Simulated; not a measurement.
```yaml
crystal:
  lattice:
    - [4.02000, 0.00000, 0.00000]
    - [0.00000, 4.02000, 0.00000]
    - [0.00000, 0.00000, 4.02000]
  atoms:
    - { symbol: Ba, position: [0.00000, 0.00000, 0.00000] }
    - { symbol: Fe, position: [0.50000, 0.50000, 0.50000] }
    - { symbol: O, position: [0.50000, 0.00000, 0.50000] }
    - { symbol: O, position: [0.00000, 0.50000, 0.50000] }
    - { symbol: O, position: [0.50000, 0.50000, 0.00000] }
```

Space group Pm-3m; computed pressure about −6 GPa in this cell; spin-polarised.

All numbers below come from an electronic-structure code, Kohn-Sham DFT of a periodic cell, PBE, built-in PAW.

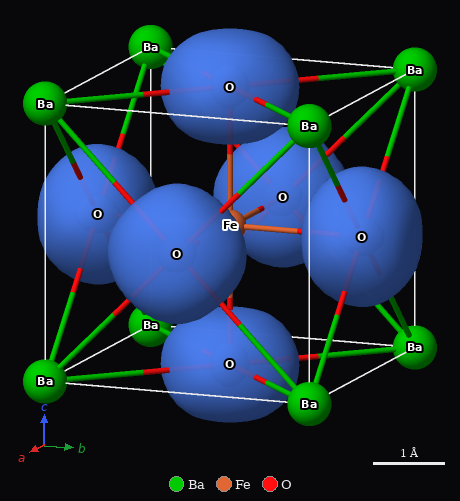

BaFeO3. Isosurface of the electron localisation function at 0.6 (blue), seen slightly off an axis. Core shells and regions of very low density are left out. Sticks mark near contacts.

In a PAW calculation such maps are meaningful between the atoms, not at the nuclei.

### What do the ELF domains correspond to?

At this value the surface marks out three regions wrapped around O (the valence shell of each), counted in one cell of 5 atoms. Any copies at cell faces, edges or corners count once. Along the contacts the grid gives the following. Fe–O (2.01 Å): the ELF peaks at about 0.80 in the valence shell of O, 0.6 Å from its nucleus, and is about 0.20 at the midpoint (no localised pair shows between them). Ba–O (2.84 Å): the ELF is about 0.10 at the midpoint; an ionic contact with no shared pair.

Timing: the PBE single point behind this (5 atoms in its input) took 4.1 s of wall time on 2 threads of Arm Neoverse V2, with a peak memory of 0.39 GiB. Command: `dft run input.yaml --threads 2 --pin off --max-ram 5632MiB --backend cpu --events-out ev --progress --plain --runs-dir out`. The host was shared, so the time is rough. The program was a development build.
